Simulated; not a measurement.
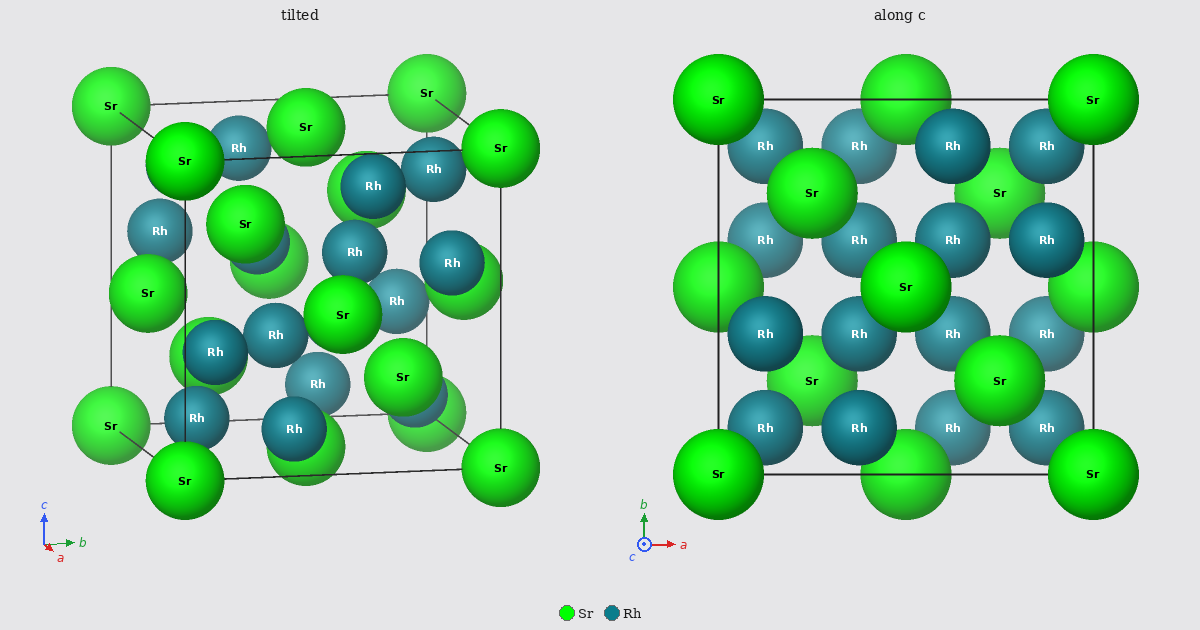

A spheres-only rendering, viewed slightly off an axis and along the c axis. The outline marks the conventional unit cell.

**Determine the stoichiometry.**

SrRh2. The cell holds 8 Sr, 16 Rh, counting shared atoms by their share.

**What lattice type does the structure have?**

Face-centred cubic.

**What is the Hermann-Mauguin symbol of the space group?**

Fd-3m (No. 227), with Sr on 8a and Rh on 16d.

**Give the prototype.**

Cubic Laves phase (C15, MgCu₂ type).

Origin of the cell: a structure listed in the Materials Project. Earlier steps of the study may have refined or changed the cell and positions. An electronic-structure calculation with the program was run on it.

Cost: the PBE+D3(BJ) single point behind this (6 atoms in its input) needed 4.5 s on one thread of Arm Neoverse V1, with a peak memory of 0.37 GiB. The host was shared with other jobs. The program was a development build.
